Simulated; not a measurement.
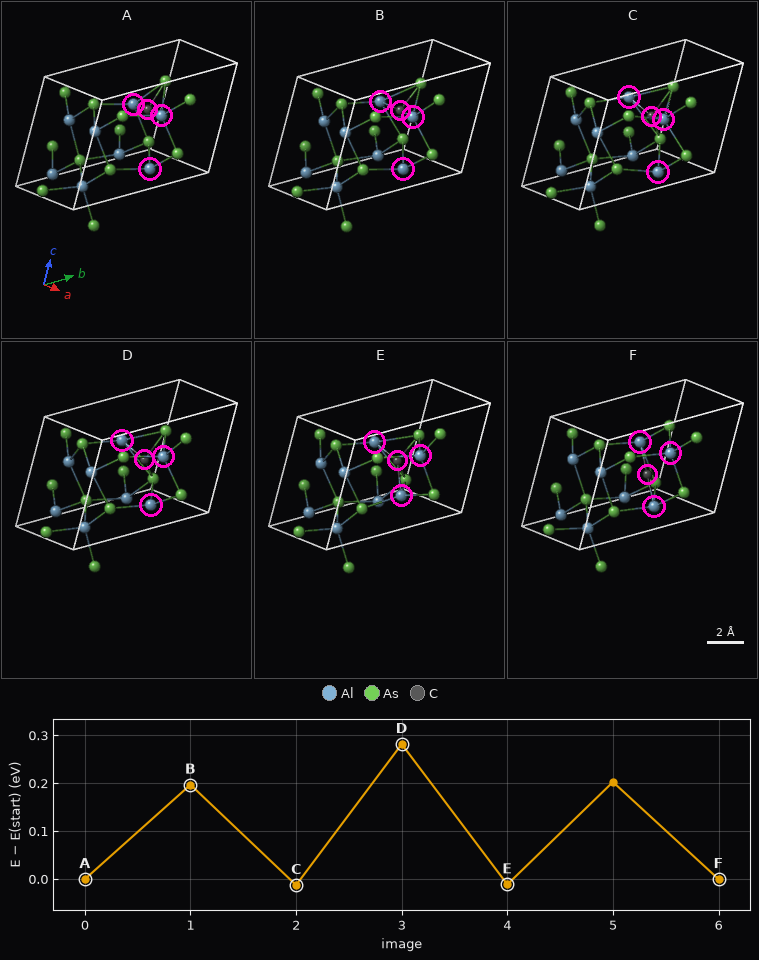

A search for the minimum-energy path of a defect cell of composition Al₈As₈C (17 atoms in the cell) by the nudged elastic band. Images are numbered from 0 (start) to 6 (end). Frames A to F are images 0, 1, 2, 3, 4, 6. Style: ball-and-stick. Shown: the reduced simulation cell (origin moved), slightly off an axis. The atoms that move most are ringed. Lengths and directions refer to the drawn axes. Bonds to atoms that aren't drawn are left out.

Computed with DFT PBEsol, scalar-relativistic, plane waves, PAW. Set-up: plane-wave cutoff 420 eV; k-point mesh 2 × 2 × 2; Gaussian smearing 0.02 eV; 5 movable images; climbing image.

Describe the mechanism and the energy profile.

The path has more than one stage, and so few images may leave a stage unresolved. The C atom travels furthest, 1.82 Å from end to end, along −c, on a path that bends up to 0.32 Å away from the straight line. At the highest image its nearest neighbour (Al) is 1.92 Å away, against 1.90 Å at the start, and the surrounding atoms stand up to 0.69 Å off the mean of their end positions. Breaking: As–C (1.90 → 3.17 Å). Forming: As–C (3.17 → 1.90 Å). Relative to the start the highest point is image 3 at +0.282 eV and the end lies at 0.000 eV, but the profile dips to −0.012 eV at image 2 on the way, so the process runs in steps. The band converged in 18 iterations. The largest component of the band force went from 6.1 to 0.031 eV/Å. The climbing image converged on the top of the path. Its curvatures weren't checked.

Limits of the set-up: the periodic images lie only 8.0 Å apart, so the values are limited by the cell's size.

The run took 4.2 min on 4 threads of Intel(R) Xeon(R) 6975P-C (Granite Rapids) (shared host), peak memory 2.2 GiB.
